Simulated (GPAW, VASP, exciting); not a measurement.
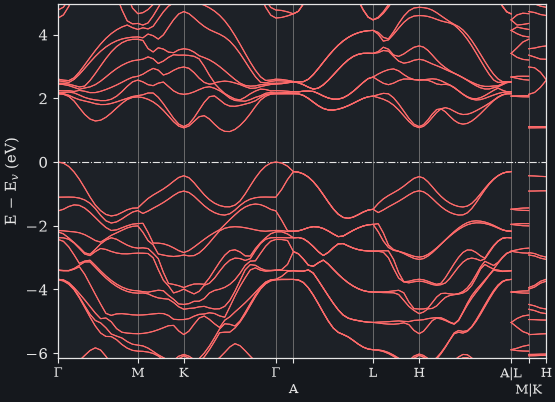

Band structure. Energies are counted from the top of the valence band.

Which of these calculations gave it?
A. WS₂, space group P6_3/mmc (No. 194), 6 atoms in the cell (a = 3.180 Å, c = 12.500 Å (hexagonal axes)); PBEsol+SOC
B. zincblende ZnSe, space group F-43m (No. 216), 2 atoms in the primitive cell (cubic a = 5.576 Å); LDA
C. fluorite-type HfO₂, space group Fm-3m (No. 225), 3 atoms in the primitive cell (cubic a = 5.115 Å); LDA

A. The bands leave a gap. The gap along this path is 0.96 eV and indirect, from the valence-band top at Γ to the conduction-band bottom between K and Γ; the smallest direct gap is 1.50 eV, at K. The top valence band spans 1.8 eV and the lowest conduction band 1.2 eV. The direct gaps are 3.48 eV at M, 1.50 eV at K and 2.44 eV at A. A hexagonal (primitive) lattice: the path Γ–M–K–Γ–A–L–H–A|L–M|K–H runs through the special points of its Brillouin zone.

Method: PBEsol, PAW data sets generated in the run's folder for this functional, spin-orbit coupling, no magnetisation, 6×6×2 k mesh, 600 eV cutoff, Fermi-Dirac smearing of 0.05 eV (GPAW).

The k mesh is coarse. Spin-orbit coupling was added after a scalar SCF, so levels and gaps hold it while energy, forces, pressure and moments don't. This program's spin-orbit splittings come out too wide for heavy elements. LDA, GGA and most meta-GGA functionals understate gaps.

Wall-clock times: PBEsol band structure in GPAW (6 atoms), 2.4 min on one thread of AMD EPYC 9R45 (Zen 5). The hosts were shared, so the times are rough.
